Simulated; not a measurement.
## Ga$_{2}$As$_{2}$H: geometry relaxation (part 3 of 4)

The same run, continued: Ga$_{2}$As$_{2}$H (slab, 5 atoms in the cell); DFT PBE, scalar-relativistic, plane waves, PAW, PAW set soft_1, spin-polarised; cutoff 420 eV, 7×7×1 k-mesh, Gaussian smearing of 0.05 eV, collinear spins. The structure derives from an entry of the Crystallography Open Database. The input holds or restrains some coordinates.

Geometry of the input (Å; fractional positions):
```
4.0630  0.0000  0.0000
0.0000  4.0630  0.0000
0.0000  0.0000  19.8905
As 0.0000  0.5000  0.2011
Ga 0.5000  0.5000  0.2733
As 0.5000  0.0000  0.3511
Ga 0.0000  0.0000  0.4218
H  0.5000  0.5000  0.4138
```

### Log, continued
```
SCF iter   1: F=—  HF=-17290.949734 eV  |F-HF|=—  |Δ(HF+E_count)|=         —  Δρ=5.16e-3 (↑4.11e-3 ↓5.16e-3)  dr2=9.62e-2  dr2_m=5.64e-2  M=0.156 μB ∫|m|=0.293 μB  β_m=0.65  ethr=2.00e-4  p=0.065 e·Å  D=3.60e-2 V/Å  ΔV_dip=-0.72 eV  dr2_dipole=1.08e-2  V_vac-E_F(+/−)=4.50/5.22 eV  ⟨swp⟩=1.7  Hψ=3574  notcnv=0  defer=57
efield: sawtooth ramp at fractional position 0.7915 (handed on by an earlier solve), width 0.0400; the density the first Hamiltonian is built on has a dipole p = 0.065 e·Å; the dipole correction subtracts the counter field D = 3.60e-2 V/Å, which shifts the + side's vacuum level by -0.72 eV against the − side's; the planar-averaged density in the ramp window peaks in size at 4.6e-6 e/Å³
preconditioner: auto → LDOS  [metal: Δε(μ)=0.039 eV  Ē_g=13.156 eV  σ=0.050 eV  W_gap=0.40  n_scr=48 (ndim 8)  ℏωp=12.5 eV  f_vac=0.622  D(μ)=3.84/eV (n_scr^D=8)]
spin=Collinear: LDOS preconditioning applied to the charge; magnetization (m = ρ↑ − ρ↓) channel mixes plain (no charge-response kernel on spin).
SCF iter   2: F=—  HF=-17291.084201 eV  |F-HF|=—  |Δ(HF+E_count)|=   1.34e-1  Δρ=2.64e-3 (↑1.69e-3 ↓2.64e-3)  dr2=2.94e-2  dr2_m=1.15e-2  M=0.152 μB ∫|m|=0.246 μB  β_m=0.44  ethr=1.69e-4  p=0.066 e·Å  D=3.65e-2 V/Å  ΔV_dip=-0.73 eV  dr2_dipole=1.66e-3  V_vac-E_F(+/−)=4.52/5.25 eV  ⟨swp⟩=2.8  Hψ=1473  notcnv=0  defer=57
density mixer auto → msr1: a metal under ldos (density of states about μ 0.93 of a free-electron gas's, 48 screened modes)
SCF iter   3: F=—  HF=-17291.118080 eV  |F-HF|=—  |Δ(HF+E_count)|=   3.39e-2  Δρ=6.41e-4 (↑4.60e-4 ↓6.41e-4)  dr2=5.83e-3  dr2_m=2.39e-4  M=0.149 μB ∫|m|=0.192 μB  β_m=0.72  ethr=5.16e-5  p=0.067 e·Å  D=3.67e-2 V/Å  ΔV_dip=-0.73 eV  dr2_dipole=3.84e-5  V_vac-E_F(+/−)=4.54/5.27 eV  ⟨swp⟩=2.4  Hψ=1485  notcnv=0  defer=57
SCF iter   4: F=—  HF=-17291.118519 eV  |F-HF|=—  |Δ(HF+E_count)|=   4.39e-4  Δρ=2.62e-4 (↑2.30e-4 ↓2.62e-4)  dr2=1.49e-3  dr2_m=8.35e-5  M=0.150 μB ∫|m|=0.176 μB  β_m=0.86  ethr=1.02e-5  p=0.066 e·Å  D=3.63e-2 V/Å  ΔV_dip=-0.72 eV  dr2_dipole=3.34e-4  V_vac-E_F(+/−)=4.55/5.27 eV  ⟨swp⟩=2.0  Hψ=1263  notcnv=0  defer=61
SCF iter   5: F=—  HF=-17291.118861 eV  |F-HF|=—  |Δ(HF+E_count)|=   3.42e-4  Δρ=1.11e-4 (↑6.53e-5 ↓1.11e-4)  dr2=4.56e-4  dr2_m=5.58e-6  M=0.149 μB ∫|m|=0.167 μB  β_m=0.93  ethr=2.61e-6  p=0.065 e·Å  D=3.58e-2 V/Å  ΔV_dip=-0.71 eV  dr2_dipole=1.46e-4  V_vac-E_F(+/−)=4.55/5.27 eV  ⟨swp⟩=2.0  Hψ=1249  notcnv=0  defer=62
SCF iter   6: F=—  HF=-17291.118959 eV  |F-HF|=—  |Δ(HF+E_count)|=   9.74e-5  Δρ=1.19e-4 (↑1.09e-4 ↓1.19e-4)  dr2=1.82e-4  dr2_m=9.81e-7  M=0.147 μB ∫|m|=0.161 μB  β_m=0.68  ethr=8.00e-7  p=0.064 e·Å  D=3.55e-2 V/Å  ΔV_dip=-0.71 eV  dr2_dipole=1.98e-5  V_vac-E_F(+/−)=4.56/5.26 eV  ⟨swp⟩=2.0  Hψ=1487  notcnv=0  defer=62
SCF iter   7: F=—  HF=-17291.118870 eV  |F-HF|=—  |Δ(HF+E_count)|=   8.86e-5  Δρ=4.09e-5 (↑3.00e-5 ↓4.09e-5)  dr2=4.76e-5  dr2_m=5.34e-7  M=0.146 μB ∫|m|=0.159 μB  β_m=0.78  ethr=3.18e-7  p=0.064 e·Å  D=3.54e-2 V/Å  ΔV_dip=-0.70 eV  dr2_dipole=7.63e-6  V_vac-E_F(+/−)=4.56/5.26 eV  ⟨swp⟩=2.0  Hψ=1479  notcnv=0  defer=62
iter 8 did not close the SCF: its close was put off for a magnetic moment that had not settled (scf_convergence_deferred on its scf_iter line)
SCF iter   8: F=-17291.118863 eV  HF=-17291.118868 eV  |F-HF|=5.35e-6  |Δ(HF+E_count)|=   1.99e-6  Δρ=1.49e-5 (↑8.79e-6 ↓1.49e-5)  dr2=5.64e-6  dr2_m=1.33e-7  M=0.145 μB ∫|m|=0.158 μB  β_m=0.80  ethr=1.29e-8  p=0.064 e·Å  D=3.53e-2 V/Å  ΔV_dip=-0.70 eV  dr2_dipole=1.22e-6  V_vac-E_F(+/−)=4.56/5.26 eV  ⟨swp⟩=15.4  Hψ=8980  notcnv=0
iter 9 did not close the SCF: its close was put off for a magnetic moment that had not settled (scf_convergence_deferred on its scf_iter line)
SCF iter   9: F=-17291.118868 eV  HF=-17291.118868 eV  |F-HF|=8.94e-8  |Δ(HF+E_count)|=   2.07e-7  Δρ=4.35e-6 (↑3.62e-6 ↓4.35e-6)  dr2=2.40e-7  dr2_m=1.58e-8  M=0.144 μB ∫|m|=0.157 μB  β_m=0.73  ethr=9.89e-9  p=0.064 e·Å  D=3.53e-2 V/Å  ΔV_dip=-0.70 eV  dr2_dipole=6.19e-10  V_vac-E_F(+/−)=4.56/5.26 eV  ⟨swp⟩=9.5  Hψ=8253  notcnv=0
iter 10 did not close the SCF: its close was put off for a magnetic moment that had not settled (scf_convergence_deferred on its scf_iter line)
SCF iter  10: F=-17291.118868 eV  HF=-17291.118868 eV  |F-HF|=3.51e-8  |Δ(HF+E_count)|=   9.78e-8  Δρ=2.09e-6 (↑2.09e-6 ↓1.66e-6)  dr2=2.39e-8  dr2_m=5.10e-9  M=0.144 μB ∫|m|=0.157 μB  β_m=0.74  ethr=4.22e-10  p=0.064 e·Å  D=3.53e-2 V/Å  ΔV_dip=-0.70 eV  dr2_dipole=2.49e-9  V_vac-E_F(+/−)=4.56/5.26 eV  ⟨swp⟩=7.7  Hψ=7544  notcnv=0
SCF iter  11: F=-17291.118868 eV  HF=-17291.118868 eV  |F-HF|=2.43e-9  |Δ(HF+E_count)|=   5.79e-8  Δρ=1.06e-6 (↑1.06e-6 ↓1.04e-6)  dr2=8.13e-9  dr2_m=1.85e-9  M=0.144 μB ∫|m|=0.157 μB  ethr=4.20e-11  p=0.064 e·Å  D=3.53e-2 V/Å  ΔV_dip=-0.70 eV  dr2_dipole=4.68e-10  V_vac-E_F(+/−)=4.56/5.26 eV  ⟨swp⟩=6.8  Hψ=6679  notcnv=0
SCF 2 converged in 11 iterations: F = -17291.118868 eV  dr2 = 8.13e-9
[... from here on the iterations of each SCF are left out, up to the last one ...]
relax step   2: F+E_penalty+E_count = -17291.11886831 eV  Δ(F+E_penalty+E_count) = -8.596e-2 eV  max|allowed force component| = 5.189e-1 eV/Å  Δτ_max = 0.1950 Å  (11 SCF iters, dr2 threshold 7.36e-6 eV, accepted)
[... from here on the SCF iterations and repeated set-up lines of each step are left out, up to the last step ...]
SCF 3 converged in 15 iterations: F = -17291.231157 eV  dr2 = 4.08e-8
relax step   3: F+E_penalty+E_count = -17291.23115667 eV  Δ(F+E_penalty+E_count) = -1.123e-1 eV  max|allowed force component| = 6.529e-1 eV/Å  Δτ_max = 0.1950 Å  (15 SCF iters, dr2 threshold 1.68e-5 eV, accepted)
SCF 4 converged in 9 iterations: F = -17291.362235 eV  dr2 = 5.03e-8
relax step   4: F+E_penalty+E_count = -17291.36223509 eV  Δ(F+E_penalty+E_count) = -1.311e-1 eV  max|allowed force component| = 6.321e-1 eV/Å  Δτ_max = 0.1950 Å  (9 SCF iters, dr2 threshold 1.00e-4 eV, accepted)
SCF 5 converged in 9 iterations: F = -17291.465264 eV  dr2 = 5.64e-8
relax step   5: F+E_penalty+E_count = -17291.46526350 eV  Δ(F+E_penalty+E_count) = -1.030e-1 eV  max|allowed force component| = 3.966e-1 eV/Å  Δτ_max = 0.1950 Å  (9 SCF iters, dr2 threshold 1.00e-4 eV, accepted)
SCF 6 converged in 9 iterations: F = -17291.501287 eV  dr2 = 1.09e-7
relax step   6: F+E_penalty+E_count = -17291.50128733 eV  Δ(F+E_penalty+E_count) = -3.602e-2 eV  max|allowed force component| = 8.788e-2 eV/Å  Δτ_max = 0.1950 Å  (9 SCF iters, dr2 threshold 6.19e-5 eV, accepted)
SCF iter   1: F=—  HF=-17291.498981 eV  |F-HF|=—  |Δ(HF+E_count)|=         —  Δρ=8.72e-4 (↑4.46e-4 ↓8.72e-4)  dr2=8.90e-4  dr2_m=1.24e-3  M=0.009 μB ∫|m|=0.018 μB  β_m=0.30  ethr=1.71e-5  p=0.072 e·Å  D=3.95e-2 V/Å  ΔV_dip=-0.79 eV  dr2_dipole=3.86e-5  V_vac-E_F(+/−)=4.49/5.27 eV  ⟨swp⟩=2.2  Hψ=2146  notcnv=0  defer=46
efield: sawtooth ramp at fractional position 0.7915 (handed on by an earlier solve), width 0.0400; the density the first Hamiltonian is built on has a dipole p = 0.072 e·Å; the dipole correction subtracts the counter field D = 3.95e-2 V/Å, which shifts the + side's vacuum level by -0.79 eV against the − side's; the planar-averaged density in the ramp window peaks in size at 3.2e-6 e/Å³
preconditioner: auto → Resta (q_TF=auto, 2.038 Å⁻¹)  ε∞=1.9  [insulator: Δε(μ)=0.118 eV  Ē_g=13.317 eV  σ=0.050 eV  W_gap=0.58  n_scr=48 (ndim 8)  ℏωp=12.5 eV  f_vac=0.625  D(μ)=2.33/eV (n_scr^D=6)  ε∞_Penn≈1.9  vacuum switching on, ρ_ref=1.3e-2 e/Å³]
spin=Collinear: Resta preconditioning applied to the charge; magnetization (m = ρ↑ − ρ↓) channel mixes plain (no charge-response kernel on spin).
SCF iter   2: F=—  HF=-17291.500439 eV  |F-HF|=—  |Δ(HF+E_count)|=   1.46e-3  Δρ=6.38e-4 (↑3.46e-4 ↓6.38e-4)  dr2=5.21e-4  dr2_m=6.94e-4  M=0.008 μB ∫|m|=0.015 μB  β_m=0.30  ethr=1.56e-6  p=0.070 e·Å  D=3.84e-2 V/Å  ΔV_dip=-0.76 eV  dr2_dipole=7.07e-5  V_vac-E_F(+/−)=4.50/5.26 eV  ⟨swp⟩=2.0  Hψ=1524  notcnv=0  defer=44  κ⁻¹=1.0e0(r=1)
density mixer auto → broyden: gapped, with many states about μ (density of states about μ 0.84 of a free-electron gas's, 48 screened modes)
SCF iter   3: F=—  HF=-17291.501291 eV  |F-HF|=—  |Δ(HF+E_count)|=   8.51e-4  Δρ=4.78e-4 (↑2.70e-4 ↓4.78e-4)  dr2=8.85e-4  dr2_m=3.94e-4  M=0.007 μB ∫|m|=0.012 μB  β_m=1.20  ethr=9.14e-7  p=0.072 e·Å  D=3.99e-2 V/Å  ΔV_dip=-0.79 eV  dr2_dipole=2.47e-4  V_vac-E_F(+/−)=4.48/5.28 eV  ⟨swp⟩=2.0  Hψ=1294  notcnv=0  defer=44  κ⁻¹=1.1e-1(r=2)
SCF iter   4: F=—  HF=-17291.502347 eV  |F-HF|=—  |Δ(HF+E_count)|=   1.06e-3  Δρ=4.21e-5 (↑3.64e-5 ↓4.21e-5)  dr2=2.70e-5  dr2_m=1.61e-6  M=0.004 μB ∫|m|=0.004 μB  β_m=0.73  ethr=9.14e-7  p=0.071 e·Å  D=3.89e-2 V/Å  ΔV_dip=-0.77 eV  dr2_dipole=5.27e-6  V_vac-E_F(+/−)=4.49/5.26 eV  ⟨swp⟩=2.2  Hψ=1448  notcnv=0  defer=44  κ⁻¹=2.4e-2(r=3)
SCF iter   5: F=—  HF=-17291.502393 eV  |F-HF|=—  |Δ(HF+E_count)|=   4.58e-5  Δρ=2.58e-5 (↑2.29e-5 ↓2.58e-5)  dr2=3.71e-6  dr2_m=6.94e-7  M=0.003 μB ∫|m|=0.003 μB  β_m=0.63  ethr=4.74e-8  p=0.071 e·Å  D=3.90e-2 V/Å  ΔV_dip=-0.78 eV  dr2_dipole=1.21e-9  V_vac-E_F(+/−)=4.49/5.26 eV  ⟨swp⟩=2.0  Hψ=1194  notcnv=0  defer=44  κ⁻¹=3.4e-4(r=4)
SCF iter   6: F=—  HF=-17291.502395 eV  |F-HF|=—  |Δ(HF+E_count)|=   1.96e-6  Δρ=9.15e-6 (↑9.15e-6 ↓5.81e-6)  dr2=1.98e-7  dr2_m=1.15e-7  M=0.001 μB ∫|m|=0.001 μB  β_m=0.43  ethr=6.51e-9  p=0.071 e·Å  D=3.90e-2 V/Å  ΔV_dip=-0.78 eV  dr2_dipole=1.44e-10  V_vac-E_F(+/−)=4.49/5.26 eV  ⟨swp⟩=2.2  Hψ=1467  notcnv=0  defer=44  κ⁻¹=1.3e-5(r=5)
iter 7 did not close the SCF: its close was put off for a magnetic moment that had not settled (scf_convergence_deferred on its scf_iter line)
SCF iter   7: F=-17291.502395 eV  HF=-17291.502395 eV  |F-HF|=6.04e-8  |Δ(HF+E_count)|=   5.12e-7  Δρ=2.15e-6 (↑2.15e-6 ↓1.53e-6)  dr2=2.40e-8  dr2_m=5.56e-9  M=0.000 μB ∫|m|=0.000 μB  β_m=0.77  ethr=1.75e-10  p=0.071 e·Å  D=3.90e-2 V/Å  ΔV_dip=-0.78 eV  dr2_dipole=1.09e-9  V_vac-E_F(+/−)=4.49/5.26 eV  ⟨swp⟩=15.3  Hψ=8059  notcnv=0  κ⁻¹=3.1e-6(r=6)
iter 8 did not close the SCF: its close was put off for a magnetic moment that had not settled (scf_convergence_deferred on its scf_iter line)
SCF iter   8: F=-17291.502395 eV  HF=-17291.502395 eV  |F-HF|=1.57e-8  |Δ(HF+E_count)|=   5.77e-8  Δρ=7.33e-7 (↑7.33e-7 ↓7.09e-7)  dr2=5.03e-9  dr2_m=3.76e-10  M=0.000 μB ∫|m|=0.000 μB  β_m=0.48  ethr=4.20e-11  p=0.071 e·Å  D=3.90e-2 V/Å  ΔV_dip=-0.78 eV  dr2_dipole=2.86e-12  V_vac-E_F(+/−)=4.49/5.26 eV  ⟨swp⟩=6.6  Hψ=6730  notcnv=0  κ⁻¹=7.6e-7(r=7)
iter 9 did not close the SCF: its close was put off for a magnetic moment that had not settled (scf_convergence_deferred on its scf_iter line)
SCF iter   9: F=-17291.502395 eV  HF=-17291.502395 eV  |F-HF|=2.90e-9  |Δ(HF+E_count)|=   1.40e-8  Δρ=3.42e-7 (↑3.42e-7 ↓3.17e-7)  dr2=8.65e-10  dr2_m=1.14e-10  M=-0.000 μB ∫|m|=0.000 μB  β_m=0.61  ethr=8.83e-12  p=0.071 e·Å  D=3.90e-2 V/Å  ΔV_dip=-0.78 eV  dr2_dipole=4.05e-12  V_vac-E_F(+/−)=4.49/5.26 eV  ⟨swp⟩=5.5  Hψ=6216  notcnv=0  κ⁻¹=3.9e-8(r=8)
SCF iter  10: F=-17291.502395 eV  HF=-17291.502395 eV  |F-HF|=1.56e-10  |Δ(HF+E_count)|=   2.97e-9  Δρ=1.12e-7 (↑1.12e-7 ↓1.00e-7)  dr2=6.34e-11  dr2_m=1.85e-11  M=-0.000 μB ∫|m|=0.000 μB  ethr=1.52e-12  p=0.071 e·Å  D=3.90e-2 V/Å  ΔV_dip=-0.78 eV  dr2_dipole=2.02e-12  V_vac-E_F(+/−)=4.49/5.26 eV  ⟨swp⟩=5.4  Hψ=6024  notcnv=0
the starting moments were not kept: the SCF closed with an absolute magnetisation of 1.1e-5 μB, where they sum to 1 μB in size (1 site). That is at most 0.1 of that sum. Measured as dr2_m measures the in/out step, that magnetisation stands 8.7e-12 eV from none, at or under the dr2_threshold of 1.0e-7 eV: it is no larger than a step whose dr2_m would equal this threshold.
SCF 7 converged in 10 iterations: F = -17291.502395 eV  dr2 = 6.34e-11
relax step   7: F+E_penalty+E_count = -17291.50239536 eV  Δ(F+E_penalty+E_count) = -1.108e-3 eV  max|allowed force component| = 7.051e-3 eV/Å  Δτ_max = 0.0281 Å  (10 SCF iters, accepted)
```

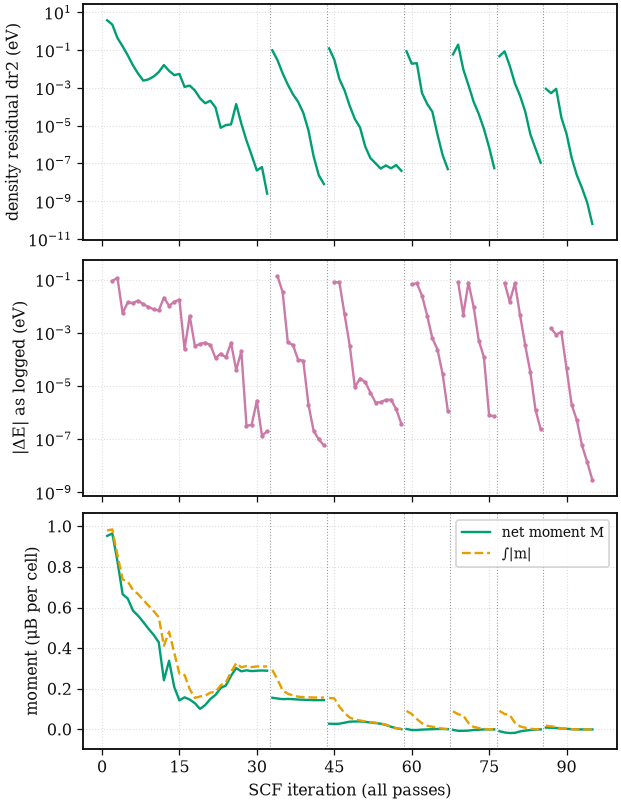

*Convergence of the self-consistent field: density residual dr2, size of the energy change and magnetic moment against the SCF iteration. The dotted lines part the SCF passes of the relaxation: geometry steps, rejected trials and re-solves on a re-selected basis.*

The 7 passes take 9 to 32 iterations each, 95 in all. The net moment goes from 1.0 to 0.0 μB per cell, and ∫|m| falls to zero.

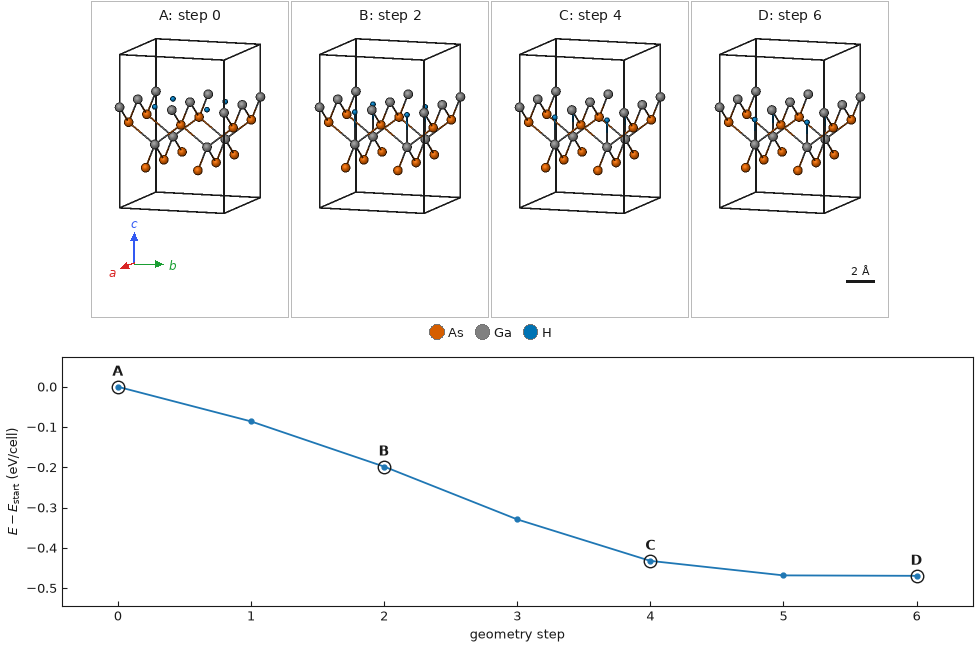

*Frames of the restrained relaxation (ball-and-stick view of the 2 × 2 repeat of the cell, with the vacuum cut short, seen slightly off an axis) above the curves, on which the letters mark them (the first geometry is step 0 here and step 1 in the log).*

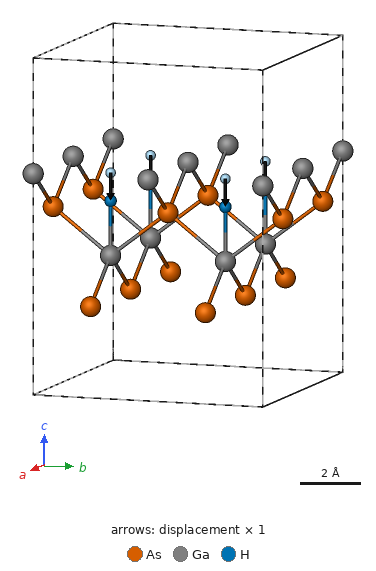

*Start (faint) and end (solid) with the displacements as black arrows, at true length (ball-and-stick view of the 2 × 2 repeat of the cell, with the vacuum cut short, seen slightly off an axis).*

H5 moves most: 0.95 Å. As and Ga stay in place. The cell stays as it was. Among the contacts that change: Ga2–H5 2.794 → 1.847 Å. After 6 geometry steps the energy has fallen by 0.469 eV per cell of the calculation. The largest force component left free by the constraints goes from 0.34 to 0.0071 eV/Å. (Atoms are counted from 1 in the order of the input.)

```
WARN: The output density's exchange-correlation potential varies sharply where the density is thin. Do not read a vacuum level from v_tot or v_xc, or from such a field of the output density. On a cell that repeats whose density bears no net charge and no dipole along the vacuum's axis use v_es (v_loc + v_h of the components); under efield.dipole_correction with no amplitude use v_es + v_field, which holds any external_charges[].barrier, or the levels of the report's work_function block, which leave it out; under a non-zero efield.amplitude the vacuum is tilted and has no level; on a cell that repeats and bears such a dipole with no correction it is tilted too, and efield.dipole_correction with no amplitude gives each side of its ramp a level where efield: is served; in a cell that repeats whose density bears a net charge (total_charge, or a fill off its count) it is curved and has none; of a slab under crystal.periodic whose density bears no net charge use v_es, which has a level on each side, short of where the two are joined; of another it falls or rises all the way out and has none; of a slab beside external_charges read slab_vacuum_level instead, which it has where they leave it neutral. The grid or the basis barely resolves most such structure, and the values can differ between equally converged runs; as a rule a tighter scf.convergence.dr2_threshold does not remove it. Where the density itself ripples (under the LDA too) a higher basis.ecutwfc lessens it. The files hold the spikes' plane waves up to the density's cutoff. Files: v_tot_of_output_density and the like, and their columns of v_z.tsv (output.write_potential); v_xc_of_output_density and the like, and their columns of v_comp_z.tsv (output.write_potential_components). Measured: with its Gaussian average of σ = 0.25 Å subtracted twice, the exchange-correlation potential is over 0.1 eV at 25 of the grid points where the equally averaged density (valence and model cores) is under 1e-3 e/Å³, and 0.189 eV at the most among them, at an averaged density of 8.7e-4 e/Å³. The input density's (outcome.potential() and, of a run that writes arrays, v_tot and v_xc) is over 0.1 eV, so measured, at 53 points of its own thin density, 0.375 eV at the most. See output.write_potential in the manual, Limitations
SCF converged after 10 iterations
Stability not checked: this state was not tested for a lower state beside it, because the mixer in use, unlike msr1, does not test its closes by its own steps (another_mixer; see scf.mixing.algorithm and scf.lower_state_search)
Magnetization: -0.0000 μB (28.5000 up, 28.5000 down)
Absolute magnetization: 0.0000 μB (∫|ρ↑−ρ↓|, with the PAW one-centre terms)
Spin contamination: 0.0000 ħ² per cell (⟨S²⟩ above its minimum at these occupations)
```

A run of the PBE relaxation behind this (5 atoms in its input) needed 4.2 min of wall time on 2 threads of Arm Neoverse V2, with a peak memory of 0.7 GiB. Command: `dft run input.yaml --threads 2 --pin off --max-ram 6144MiB --backend cpu --events-out ev --progress --plain --runs-dir out`. The host was shared, so the time is rough. The program was a development build.
